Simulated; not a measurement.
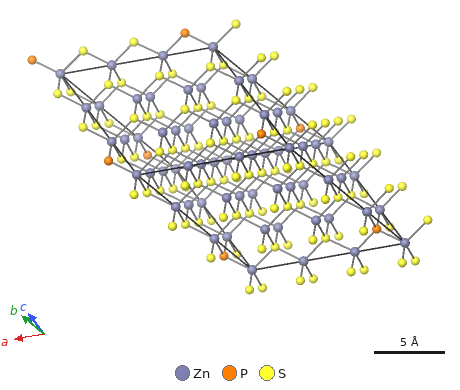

A defect cell of composition Zn$_{27}$PS$_{26}$ (cell charge −1) (coarse preliminary run), before the relaxation. The picture is a ball-and-stick view of the cell of the calculation, seen from a free direction.

Case: P on a S site (d), charge -1, atoms relaxed at the host's cell.

All numbers below come from an electronic-structure code, DFT PBE, scalar-relativistic, plane waves, PAW.

Settings: plane-wave cutoff 420 eV; k-point mesh 1 × 1 × 1; occupations gaussian; smearing width 0.01 eV; no spin polarisation; atoms relaxed in a fixed cell; force threshold 0.025 eV/Å; at most 45 steps.

```
CELL_PARAMETERS angstrom
8.16346 0.00000 8.16346
8.16346 8.16346 0.00000
0.00000 8.16346 8.16346
ATOMIC_POSITIONS crystal
Zn 0.00149 0.00149 0.32885
Zn 0.00038 0.33311 0.33311
Zn 0.00038 0.66672 0.33311
Zn 0.33311 0.00038 0.33311
Zn 0.33333 0.33333 0.33333
Zn 0.33311 0.66672 0.33311
Zn 0.66672 0.00038 0.33311
Zn 0.66672 0.33311 0.33311
Zn 0.66661 0.66661 0.33350
Zn 0.99999 0.99999 0.66668
Zn 0.00038 0.33311 0.66672
Zn 0.99999 0.66668 0.66668
Zn 0.33311 0.00038 0.66672
Zn 0.33311 0.33311 0.66672
Zn 0.33350 0.66661 0.66661
Zn 0.66668 0.99999 0.66668
Zn 0.66661 0.33350 0.66661
Zn 0.66661 0.66661 0.66661
Zn 0.00149 0.00149 0.00149
Zn 0.00149 0.32885 0.00149
Zn 0.99999 0.66668 0.99999
Zn 0.32885 0.00149 0.00149
Zn 0.33311 0.33311 0.00038
Zn 0.33311 0.66672 0.00038
Zn 0.66668 0.99999 0.99999
Zn 0.66672 0.33311 0.00038
Zn 0.66668 0.66668 0.99999
P 0.08333 0.08333 0.08333
S 0.08331 0.41749 0.08331
S 0.08331 0.74922 0.08331
S 0.41749 0.08331 0.08331
S 0.41666 0.41666 0.08336
S 0.41749 0.74922 0.08331
S 0.74922 0.08331 0.08331
S 0.74922 0.41749 0.08331
S 0.75004 0.75004 0.08320
S 0.08331 0.08331 0.41749
S 0.08336 0.41666 0.41666
S 0.08331 0.74922 0.41749
S 0.41666 0.08336 0.41666
S 0.41666 0.41666 0.41666
S 0.41657 0.75010 0.41657
S 0.74922 0.08331 0.41749
S 0.75010 0.41657 0.41657
S 0.75010 0.75010 0.41657
S 0.08331 0.08331 0.74922
S 0.08331 0.41749 0.74922
S 0.08320 0.75004 0.75004
S 0.41749 0.08331 0.74922
S 0.41657 0.41657 0.75010
S 0.41657 0.75010 0.75010
S 0.75004 0.08320 0.75004
S 0.75010 0.41657 0.75010
S 0.75004 0.75004 0.75004
```

Question: Where does the relaxation end?

Answer: The largest moves, 0.041 Å, are those of Zn1, Zn19, Zn20 and Zn22. Zn19 goes along [1 1 1]. By element the largest moves are Zn 0.041 Å, S 0.007 Å. P stays in place. The cell doesn't change. Among the contacts that change: Zn19–P28 2.314 → 2.273 Å, Zn19–S30 2.378 → 2.397 Å, Zn10–S37 2.349 → 2.336 Å, Zn11–S53 2.359 → 2.370 Å. After 2 accepted moves (3 points after the start) the energy has fallen by 63.9 meV per cell of the calculation. The largest force component goes from 0.29 to 0.0056 eV/Å. 1 step only repeated the SCF at the same geometry.

Limits of the set-up: the cell is charged, on a uniform background, and energies carry no finite-size correction.

Timing: the PBE relaxation behind this (54 atoms in its input) needed 58 s of wall time on 4 threads of Intel Xeon at 2.5 GHz (Skylake/Cascade Lake), with a peak memory of 1.4 GiB. The command was `dft run input.yaml --threads 4 --pin off --max-ram 10240MiB --backend cpu --events-out ev --progress --plain --runs-dir out`. The machine was shared with other jobs. The program was a development build.
